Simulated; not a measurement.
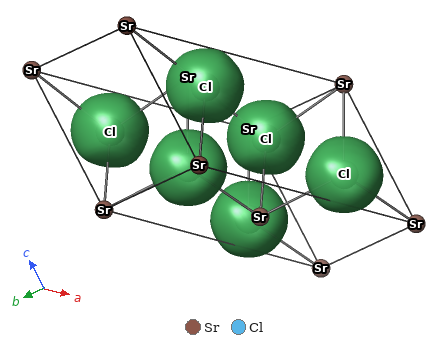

Figure 1: SrCl2. Isosurface of the ELF at 0.75 (green), seen at an oblique angle. Core shells and regions of very low density are left out. Sticks mark near contacts.

Space group Cm; changed on purpose from its base cell (atom 2 (Cl) moved by (-0.300, -0.300) A along y and z); not relaxed (largest force 1.6 eV/Å); computed pressure about 2 GPa in this cell.

Computed with DFT r2SCAN, scalar-relativistic, plane waves, PAW.

Core electrons are frozen (PAW), and the valence fields are smoothed inside the atomic spheres.

Question: Describe the localisation domains.

Answer: At this value the surface marks out four regions wrapped around Cl (the valence shell of each), counted in one cell of 6 atoms. Regions shared between cells count once.

Values along some short contacts:
Sr–Cl (2.68 Å): the ELF peaks at about 0.90 in the valence shell of Cl, 0.7 Å from its nucleus, and is about 0.15 at the midpoint: a closed-shell, largely ionic contact. Sr–Cl (3.02 Å): the ELF peaks at about 0.90 in the valence shell of Cl, 0.8 Å from its nucleus, and drops to about 0.05 between the two atoms: an ionic contact with no shared pair.

The r2SCAN single point behind this (3 atoms in its input) needed 33 s (wall time) on one thread of Arm Neoverse V1, with a peak memory of 0.56 GiB. The command was `dft run input.yaml --threads 1 --pin off --max-ram 2560MiB --backend cpu --events-out ev --progress --plain --runs-dir out`. The host was shared, so the time is rough. The program was a development build.
